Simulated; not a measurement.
## Electronic structure of Hf₁₅FeO₃₂ (cell with a defect) in real space

Input file:

```
crystal:
  lattice:
    - [4.8301248088, 4.8301248088, -6.4194329124]
    - [-4.8301248088, 4.8301248088, 6.4194329124]
    - [4.8301248088, -4.8301248088, 6.4194329124]
  atoms:
    - { symbol: Fe, position: [0.5, 0.5, 0.0], spin: 2.0 }
    - { symbol: Hf, position: [0.5, 0.7448914534, 0.2448914534] }
    - { symbol: Hf, position: [0.5, 0.0, 0.5] }
    - { symbol: Hf, position: [0.5, 0.2551085466, 0.7551085466] }
    - { symbol: Hf, position: [0.0, 0.0, 0.0] }
    - { symbol: Hf, position: [0.0, 0.25, 0.25] }
    - { symbol: Hf, position: [0.0, 0.5, 0.5] }
    - { symbol: Hf, position: [0.0, 0.75, 0.75] }
    - { symbol: Hf, position: [0.5, 0.3735105675, 0.3744184257] }
    - { symbol: Hf, position: [0.5, 0.6264894325, 0.6255815743] }
    - { symbol: Hf, position: [0.5, 0.8744184257, 0.8735105675] }
    - { symbol: Hf, position: [0.5, 0.1255815743, 0.1264894325] }
    - { symbol: Hf, position: [-0.0047356185, 0.8712358648, 0.3712358648] }
    - { symbol: Hf, position: [0.0047356185, 0.1287641352, 0.6287641352] }
    - { symbol: Hf, position: [0.0047356185, 0.3759714833, 0.8759714833] }
    - { symbol: Hf, position: [-0.0047356185, 0.6240285167, 0.1240285167] }
    - { symbol: O, position: [0.5, 0.518749502, 0.2046586734] }
    - { symbol: O, position: [0.5, 0.7750995453, 0.4698178037] }
    - { symbol: O, position: [0.5, 0.0301821963, 0.7249004547] }
    - { symbol: O, position: [0.5, 0.2953413266, 0.981250498] }
    - { symbol: O, position: [0.9992954545, 0.0278555808, 0.2220903722] }
    - { symbol: O, position: [1.0007045455, 0.2779096278, 0.4721444192] }
    - { symbol: O, position: [1.0007045455, 0.5285601262, 0.7227949177] }
    - { symbol: O, position: [0.9992954545, 0.7772050823, 0.9714398738] }
    - { symbol: O, position: [0.3051623786, 0.1497187255, 0.1554436531] }
    - { symbol: O, position: [0.3068242625, 0.4034121312, 0.4034121312] }
    - { symbol: O, position: [0.3051623786, 0.6554436531, 0.6497187255] }
    - { symbol: O, position: [0.3068242625, 0.9034121312, 0.9034121312] }
    - { symbol: O, position: [0.8073018267, 0.6536509134, 0.1536509134] }
    - { symbol: O, position: [0.8030999811, 0.9007735359, 0.4007735359] }
    - { symbol: O, position: [0.8037692705, 0.1518846352, 0.6518846352] }
    - { symbol: O, position: [0.8030999811, 0.4023264452, 0.9023264452] }
    - { symbol: O, position: [0.6948376214, 0.3445563469, 0.3502812745] }
    - { symbol: O, position: [0.6931757375, 0.5965878688, 0.5965878688] }
    - { symbol: O, position: [0.6948376214, 0.8502812745, 0.8445563469] }
    - { symbol: O, position: [0.6931757375, 0.0965878688, 0.0965878688] }
    - { symbol: O, position: [0.1962307295, 0.8481153648, 0.3481153648] }
    - { symbol: O, position: [0.1969000189, 0.0992264641, 0.5992264641] }
    - { symbol: O, position: [0.1926981733, 0.3463490866, 0.8463490866] }
    - { symbol: O, position: [0.1969000189, 0.5976735548, 0.0976735548] }
    - { symbol: O, position: [0.5, 0.2249004547, 0.5301821963] }
    - { symbol: O, position: [0.5, 0.481250498, 0.7953413266] }
    - { symbol: O, position: [0.5, 0.7046586734, 0.018749502] }
    - { symbol: O, position: [0.5, 0.9698178037, 0.2750995453] }
    - { symbol: O, position: [0.9992954545, 0.7220903722, 0.5278555808] }
    - { symbol: O, position: [1.0007045455, 0.9721444192, 0.7779096278] }
    - { symbol: O, position: [1.0007045455, 0.2227949177, 0.0285601262] }
    - { symbol: O, position: [0.9992954545, 0.4714398738, 0.2772050823] }
  host:
    lattice:
      - [4.8301248088, 0.0, 0.0]
      - [0.0, 4.8301248088, 0.0]
      - [0.0, 0.0, 3.2097164562]
    atoms:
      - { symbol: Hf, position: [0.0, 0.0, 0.0] }
      - { symbol: Hf, position: [0.5, 0.5, 0.5] }
      - { symbol: O, position: [0.1949699035, 0.8050300965, 0.5] }
      - { symbol: O, position: [0.3050300965, 0.3050300965, 0.0] }
      - { symbol: O, position: [0.6949699035, 0.6949699035, 0.0] }
      - { symbol: O, position: [0.8050300965, 0.1949699035, 0.5] }
basis:
  ecutwfc: 420
  xc_grid: 2
kpoints:
  mp_grid: { grid: [2, 2, 2], shift: [0.5, 0.5, 0.5] }
hamiltonian:
  xc: pbesol
scf:
  occupations: { method: gaussian, width: 0.01 }
output:
  forces: true
  stress: false
  eigenvalues: true
  populations: true
  charged_corrections:
    defect_position: [0.5, 0.5, 0.0]
    epsilon: [[27.3137, 0.0, 0.0], [0.0, 27.3137, 0.0], [0.0, 0.0, 31.239]]
  write_density: true
  write_potential: true
  elf: true
  volumetric_format: npy
magnetization:
  spin_polarized: true
relax:
  adjacent_minimum: "off"
  f_tol: 0.025
  max_steps: 45
```

Launched as:

```sh
dft run input.yaml --threads 4 --pin off --max-ram 10240MiB --backend cpu --events-out ev --progress --plain --runs-dir out
```

Spin-polarised.

All numbers below come from an electronic-structure code, DFT PBEsol, scalar-relativistic, plane waves, PAW.

The density is the valence pseudo-density of a PAW calculation; it isn't the true density close to the nuclei.

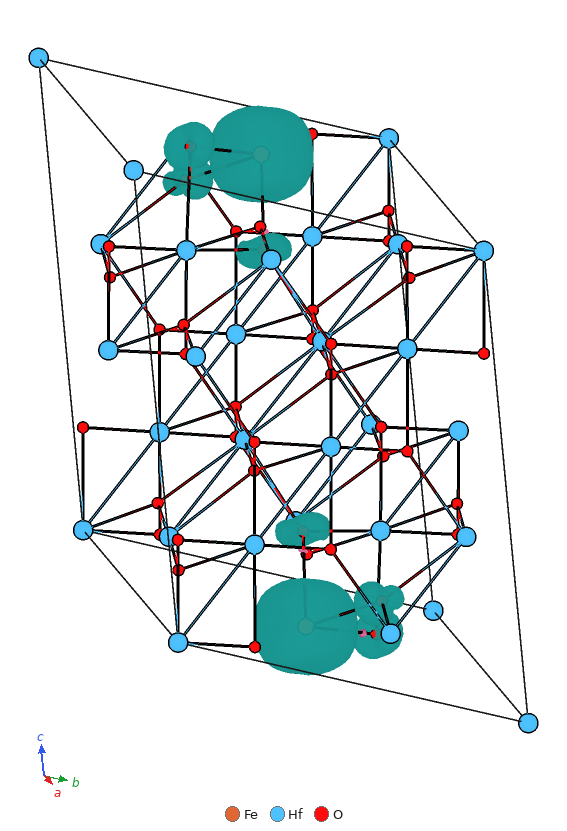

Figure 1. Isosurfaces of the magnetisation density (up minus down) at +0.08 (teal) and −0.08 e/Å³ (pink), seen slightly off an axis. Sticks mark near contacts.

Where is the spin, and how is it ordered?

The largest spin moments sit on Fe: +3.0 μB in one cell of 48 atoms, with smaller moments on other sites: O (up to +0.10 μB): a single local moment. The cell of the calculation (48 atoms) carries 4.0 μB of net spin moment.

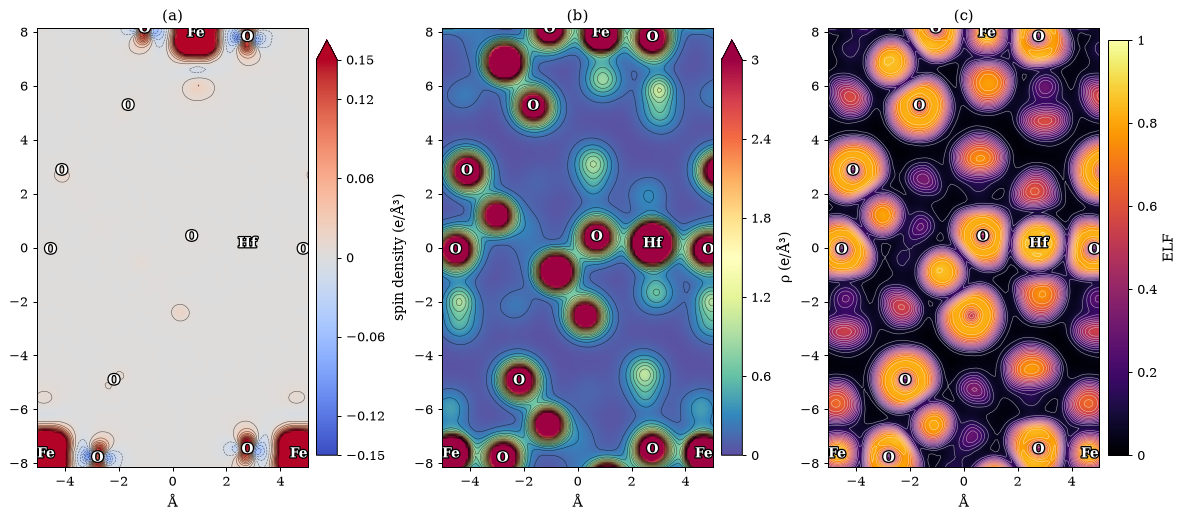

Figure 2. (a) spin density (up minus down); (b) valence electron density; (c) ELF on the (110) plane of the calculation cell.

What does the map show?

The section cuts through Fe, Hf and O sites. Atoms just off the plane (Hf, 0.4 Å away and O, 0.3 Å away) can leave unmarked features too. Fe–O (1.92 Å): the density is about 0.75 e/Å³ at the midpoint; the ELF peaks at about 0.80 in the valence shell of O, 0.6 Å from its nucleus, and is about 0.25 at the midpoint; no localised pair shows between them. Hf–O (2.09 Å): ρ is about 0.77 e/Å³ halfway; the ELF peaks at about 0.85 in the valence shell of O, 0.6 Å from its nucleus, and drops to about 0.20 between the two atoms (no localised pair shows between them). Between the atoms the lowest density in this plane is 0.03 e/Å³. The features right at Fe and Hf lie inside the PAW spheres, where the map follows smoothed inner orbitals and isn't to be read closely.

Does the calculation give a band gap?

It is gapped, with a Kohn–Sham gap of 0.55 eV at the computed k-points (the band edges may lie off the mesh, which would make the gap smaller).

Timing: the PBEsol relaxation behind this (48 atoms in its input) took 5 min on 4 threads of AMD EPYC (Zen 3), with a peak memory of 3.8 GiB. The machine was shared, so the time is rough. The program was a development build.
